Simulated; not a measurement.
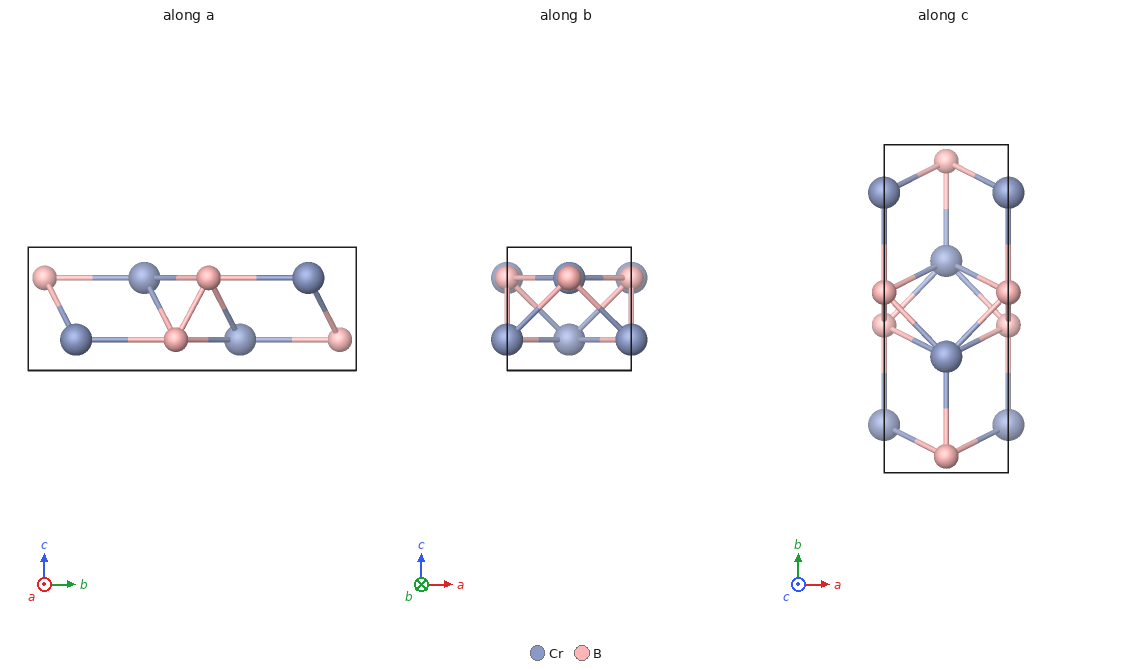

View along the a axis, along the b axis and along the c axis, drawn as a ball-and-stick model. Atoms at the boundary of the conventional unit cell (the box) are drawn once for each face, edge or corner they touch.

Size of the cell: a = 2.960 Å, b = 7.810 Å, c = 2.940 Å, α = 90.00°, β = 90.00°, γ = 90.00°.

Connected in the drawing: B–B up to 1.95 Å, B–Cr up to 2.68 Å (cut-off distances).

### Give the chemical formula.

CrB. The cell holds 4 Cr, 4 B, counting shared atoms by their share.

### What kind of lattice is this?

Base-centred orthorhombic.

### Space group?

Cmcm (No. 63), with Cr on 4c and B on 4c.

### What extended units do the bonds make?

The bonds build a three-dimensional framework.

The structure comes from a structure as deposited in the Crystallography Open Database. Earlier steps of the study may have refined or changed the cell and positions. It was run through an electronic-structure code as a DFT input.

At this level of theory the cell isn't at rest (force components up to 2.2 eV/Å), so its distances can differ from those at equilibrium, the more so the softer the solid.

Timing: the PBE single point behind this (4 atoms in its input) took 11 s of wall time on one thread of Arm Neoverse V1, with a peak memory of 0.35 GiB. Command: `dft run input.yaml --threads 1 --pin off --max-ram 2560MiB --backend cpu --events-out ev --progress --plain --runs-dir out`. The host was shared, so the time is rough. The program was a development build.
